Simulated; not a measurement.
```yaml
crystal:
  lattice:
    - [2.97631, 0.00000, 0.00000]
    - [0.00000, 2.97631, 0.00000]
    - [0.00000, 0.00000, 2.97631]
  atoms:
    - { symbol: Al, position: [0.00000, 0.00000, 0.00000] }
    - { symbol: Ru, position: [0.50000, 0.50000, 0.50000] }
```

Space group Pm-3m; a cell that goes back to a database of computed crystals (as listed there, or changed since), not necessarily the ambient phase; computed without spin polarisation.

The calculation used an electronic-structure code, DFT PBEsol, scalar-relativistic, plane waves, PAW.

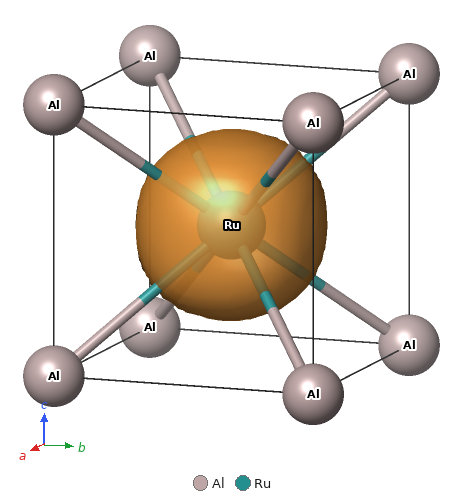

AlRu. Isosurface of the valence pseudo-density at 0.6 e/Å³ (orange), seen slightly off an axis. Sticks mark near contacts.

In a PAW calculation such maps are meaningful between the atoms, not at the nuclei.

Q: What does this surface tell about the bonding?

A: At this value the density breaks into separate islands; it holds about 65 % of the electrons treated as valence (semicore included). It bridges none of the near contacts. It is pinched off along the sampled Al–Ru (2.58 Å) contacts. On the grid the lowest density along these lines, outside the cores, is 0.27 e/Å³ (Al–Ru, 2.58 Å).

Q: Does the calculation give a band gap?

A: It is gapless in this calculation (a metal or semimetal).

Time and hardware: a run of the PBEsol cell relaxation behind this (2 atoms in its input) took 3.3 s (wall time) on 4 threads of Arm Neoverse V1, with a peak memory of 0.35 GiB. Launch command: `dft run input.yaml --threads 4 --pin off --max-ram 8192MiB --backend cpu --events-out ev --progress --plain --runs-dir out`. The host was shared, so the time is rough. The program was a development build.
